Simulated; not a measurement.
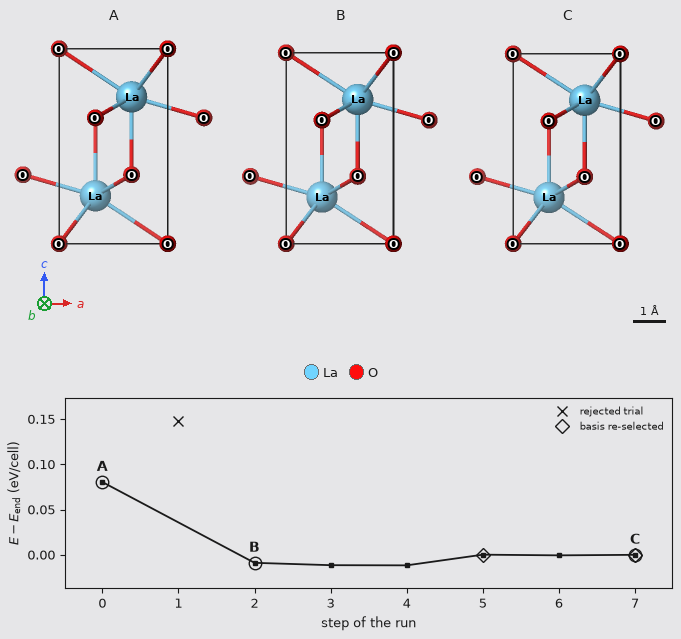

Frames of a relaxation of crystalline La$_{2}$O$_{3}$ (set up in P-3m1), marked on the history of the run. Style: ball-and-stick. Shown: the cell of the calculation, along the b axis.

The run lets cell and atoms move.

These are results of Kohn-Sham DFT of a periodic cell, LDA, built-in PAW, not measurements.

The input:
```yaml
crystal:
  lattice:
    - [3.930777878, 0.0, 0.0]
    - [-1.965388939, 3.404153499, 0.0]
    - [0.0, 0.0, 6.11195352]
  atoms:
    - { symbol: La, position: [0.3333333333, 0.6666666667, 0.24623568] }
    - { symbol: La, position: [0.6666666667, 0.3333333333, 0.75376432] }
    - { symbol: O, position: [0.0, 0.0, 0.0] }
    - { symbol: O, position: [0.3333333333, 0.6666666667, 0.64589065] }
    - { symbol: O, position: [0.6666666667, 0.3333333333, 0.35410935] }
hamiltonian:
  xc: lda
  pseudopotentials: { kind: paw }
kpoints:
  mp_grid: { grid: [8, 8, 5] }
scf:
  occupations: { method: fermi_dirac, width: 0.05 }
output:
  forces: true
  stress: true
  eigenvalues: true
  write_density: true
  write_potential: true
  elf: true
  volumetric_format: npy
relax:
  f_tol: 0.01
  max_steps: 40
  cell: { stress_tol: 0.05 }
```

Run as
```bash
dft run input.yaml --threads 2 --pin off --max-ram 5632MiB --backend cpu --events-out ev --progress --plain --runs-dir out
```

**Describe the path.**

The largest moves relative to the cell, 0.013 Å, are those of La atoms. By element the largest moves are La 0.013 Å, O 0.004 Å. Cell: a = b 3.931 → 3.883 Å (−1.2 %), c 6.112 → 5.952 Å (−2.6 %). Volume −5.0 %. Some distances before and after: La–O 2.723 → 2.671 Å, La–O 2.443 → 2.396 Å, La–O 2.363 → 2.334 Å. The space group stays P-3m1 (No. 164). The energy falls by 80.5 meV per cell of the calculation in 4 accepted moves (7 points after the start). Largest force component: 0.17 eV/Å at the start, 0.0015 eV/Å at the end. Pressure: −6.33 GPa at the start and −0.01 GPa at the end. The line search rejected the trial step at point 1 of the run, counted from 0. The SCF was repeated twice at an unchanged geometry on a basis and grid sized afresh for the cell, which shifted the energy by 11.8 meV per cell of the calculation at most. At step 1 the optimiser overshot: the energy rose above the start, and later steps came back. Energy changes below include the shifts from bases selected anew. From step 0 to 2: volume −4.3 %, energy −89.3 meV per cell of the calculation. From step 2 to 7: volume −0.7 %, energy +8.8 meV per cell of the calculation.

```tsv
step	E − E(0), meV/atom	largest force component, eV/Å	pressure, GPa	volume, Å³/atom	note
0	0.00	0.1700	-6.33	16.357	
1	13.51	0.4450	10.73	14.531	rejected
2	-17.86	0.0491	-0.62	15.654	
3	-18.39	0.0250	0.05	15.571	
4	-18.43	0.0056	0.01	15.571	
5	-16.06	0.0057	-0.26	15.571	same geometry, new basis
6	-16.21	0.0015	0.00	15.540	
7	-16.10	0.0015	-0.01	15.540	same geometry, new basis
```

Timing: the LDA cell relaxation behind this (5 atoms in its input) took 49 s of wall time on 2 threads of Arm Neoverse N1, with a peak memory of 0.4 GiB. The host was shared, and the program was a development build.
